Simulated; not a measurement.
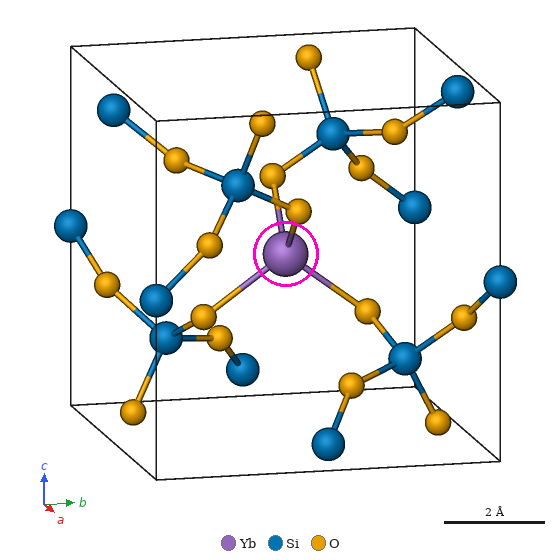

Crystal structure, ball-and-stick style, seen slightly off an axis. The supercell is drawn as a box. The host is SiO2, in a cell of 24 sites, and the cell carries a charge of -1. A ring marks the defect's site.

What defect is present?

Ytterbium on a silicon site (a substitutional impurity). It is bonded to four O in a tetrahedral arrangement at about 2.1 Å.

The atoms were relaxed in the host's cell with DFT PBE+U, scalar-relativistic, plane waves, PAW.

Run time: the PBE+U relaxation behind this (24 atoms in its input) needed 19 s on 8 threads of Arm Neoverse V2, with a peak memory of 0.95 GiB. The machine was shared, and the program was a development build.
